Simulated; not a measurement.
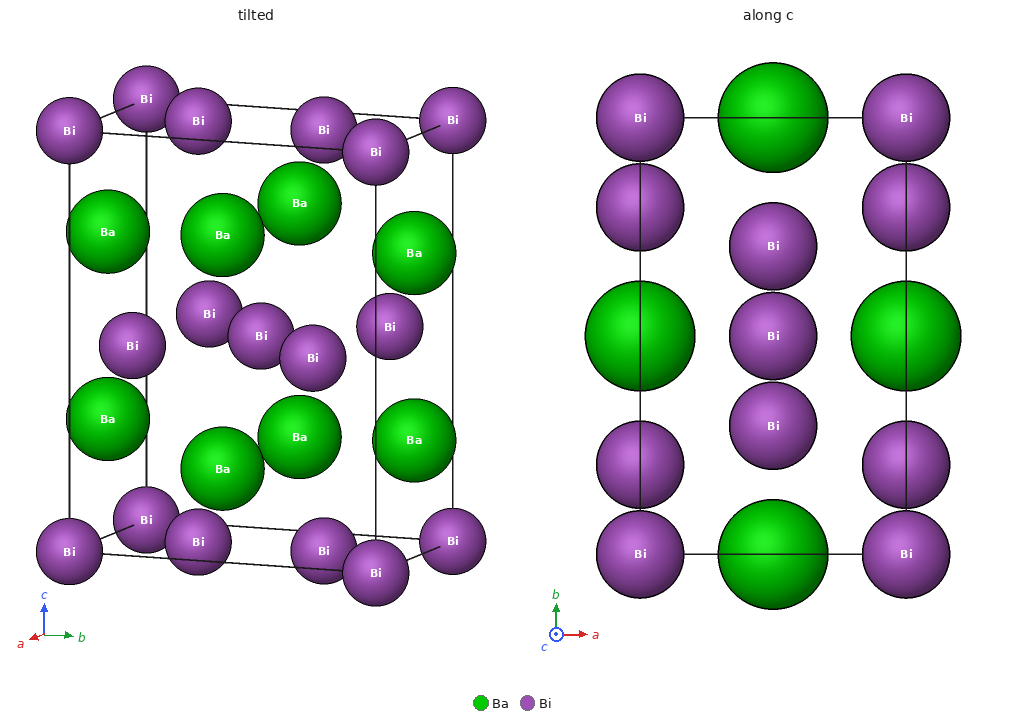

An orthographic spheres-only view of the structure, slightly off an axis and along the c axis. One conventional unit cell is framed, with atoms on its boundary repeated. Cell: a = 4.76 Å, b = 7.82 Å, c = 10.08 Å, α = 90.00°, β = 90.00°, γ = 90.00°.

The initial geometry was a measured structure from the Crystallography Open Database. Earlier steps of the study, as a rule a relaxation of our own, may have changed the cell and positions, so they can lie some per cent off the listed ones. The program was used for an electronic-structure calculation on it.

Question: What can be read from this drawing?

Answer: Composition: Ba$_{2}$Bi$_{3}$. The structure has Immm (No. 71) symmetry and a body-centred orthorhombic lattice. The cell comprises 2 formula units: 4 Ba, 6 Bi.

Electronic-structure method: DFT PBEsol, scalar-relativistic, plane waves, PAW. Parameters: E_cut = 420 eV, k-points about 0.15 Å⁻¹ apart, Gaussian smearing of 0.1 eV, no spin polarisation.

Question: What does the calculation say: metal or gapped?

Answer: A metal: bands cross the Fermi level.

Question: How charged are the atoms, by the Bader scheme?

Answer: Ba +1.14 e; Bi -0.89 to -0.51 e.

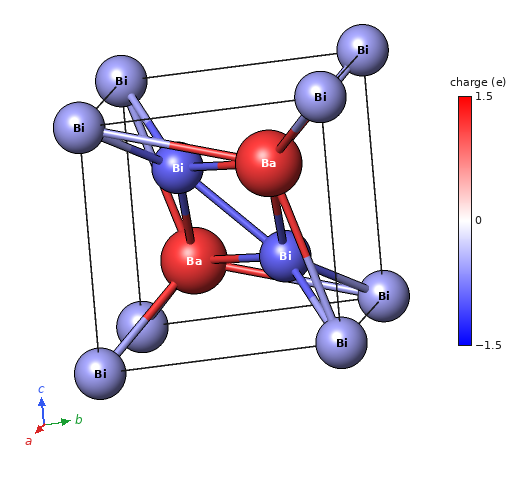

The atoms coloured by those charges. The run's cell of 5 atoms is drawn in a reduced setting, so axes and origin can differ from the first picture.

Question: Does this geometry sit at a stationary point of the energy?

Answer: Yes. All forces vanish to within 0.01 eV/Å. The pressure is 0.0 GPa, close to zero.

The PBEsol single point behind this (5 atoms in its input) took 6 min (wall time) on one thread of Arm Neoverse V2, with a peak memory of 2.3 GiB. The command was `dft run input.yaml --threads 1 --pin off --max-ram 2560MiB --backend cpu --events-out ev --progress --plain --runs-dir out`. The host was shared, and the program was a development build.
